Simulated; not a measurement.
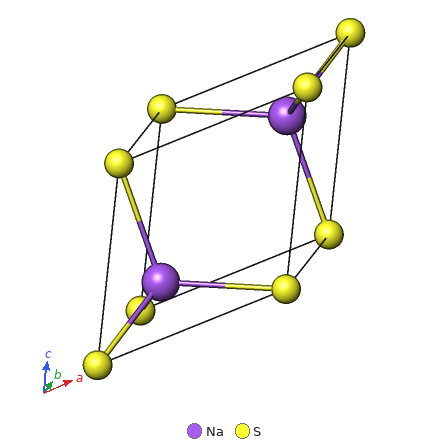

System: Na₂S, space group Fm-3m (No. 225). The picture shows the cell.

Input of the run:
```
crystal:
  lattice:
    - [0.0, 3.2502953085, 3.2502953085]
    - [3.2502953085, 0.0, 3.2502953085]
    - [3.2502953085, 3.2502953085, 0.0]
  atoms:
    - { symbol: Na, position: [0.25, 0.25, 0.25] }
    - { symbol: Na, position: [0.75, 0.75, 0.75] }
    - { symbol: S, position: [0.0, 0.0, 0.0] }
kpoints:
  mp_grid: { grid: [6, 6, 6] }
hamiltonian:
  xc: pbesol
scf:
  occupations: { method: fixed }
phonons:
  method: dfpt
  dielectric: true
  qpoints: [[0, 0, 0]]
  rigid_motions: translations
```

Run as:
```bash
dft run input.yaml --threads 2 --pin off --max-ram 29491MiB --backend cpu --events-out ev --progress --plain --runs-dir out
```

How it was computed, with an electronic-structure code: Born effective charges by linear response at the zone centre, in units of the proton charge, Cartesian axes of the given cell; DFT, PBEsol, plane waves, PAW. Level: PBEsol, no spin polarisation.

- periodic directions: 3
- potentials: PAW
- wave cutoff: 420 eV
- k mesh: 6×6×6

What does the calculation give for the mean Born effective charge of each atom? The cases: Na 1; Na 2; S.

The largest in size is that of S, −1.91 e, and the charges add up to 0.00 e. The charges are isotropic.

```
atom  mean Born effective charge (e)
Na 1                           0.957
Na 2                           0.957
   S                          -1.913
```

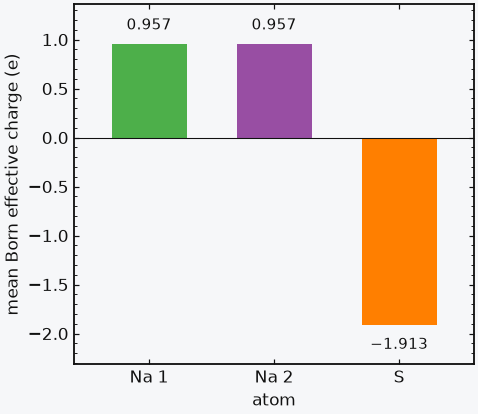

Run time: the PBEsol phonon run behind this needed 15 s (wall time) on 2 threads of AMD EPYC 7R13 (Zen 3), with a peak memory of 0.67 GiB. The host was shared, and the program was a development build.
